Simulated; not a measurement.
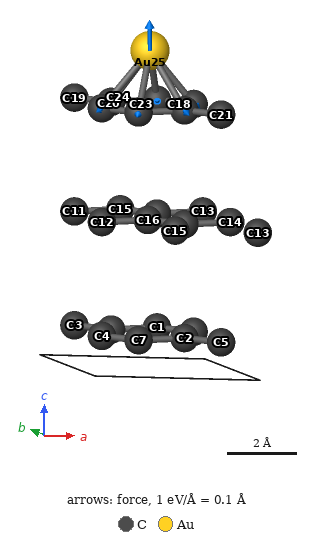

Starting geometry of a slab of composition AuC24 (cut from the P6_3/mmc phase) with the computed forces as blue arrows. A ball-and-stick model of the cell of the calculation, outlined in the plane, without the vacuum (origin shifted), seen slightly off an axis.

Case: Au put near a hollow C-C-C site. The slab is the (0 0 1) face of C with Au on it. 8 atoms are held fixed.

These are results of DFT PBE+D3(BJ), scalar-relativistic, plane waves, PAW, not measurements. (plane-wave cutoff 420 eV; k-point mesh 6 × 6 × 1; occupations gaussian; smearing width 0.1 eV; no spin polarisation; dipole correction; atoms relaxed in a fixed cell; force threshold 0.02 eV/Å; at most 70 steps)

What follows when this structure is relaxed?

Answer. It isn't relaxed: the largest force vector, on the Au atom, is 9.16 eV/Å. The final displacements follow the starting forces only in part (cosine between the two patterns 0.81). The largest move is that of the Au atom, 1.41 Å at 7° to the normal (+c side). By element the largest moves are Au 1.41 Å, C 0.05 Å. The lattice vectors keep their values. Near-neighbour distances that change, for instance: Au–C 2.218 → 3.448 Å, Au–C 2.195 → 3.391 Å, Au–C 2.150 → 3.274 Å, Au–C 2.127 → 3.212 Å. The energy falls by 2.873 eV per cell of the calculation in 9 accepted moves (10 points after the start). Largest force component: 9.2 eV/Å at the start, 0.015 eV/Å at the end. 1 step only repeated the SCF at the same geometry.

Limits of the set-up: the periodic images lie only 4.9 Å apart, so the values are limited by the cell's size.

The PBE+D3(BJ) relaxation behind this (25 atoms in its input) took 6.6 min of wall time on 4 threads of Arm Neoverse V2, with a peak memory of 1.7 GiB. Command: `dft run input.yaml --threads 4 --pin off --max-ram 10240MiB --backend cpu --events-out ev --progress --plain --runs-dir out`. The host was shared, so the time is rough. The program was a development build.
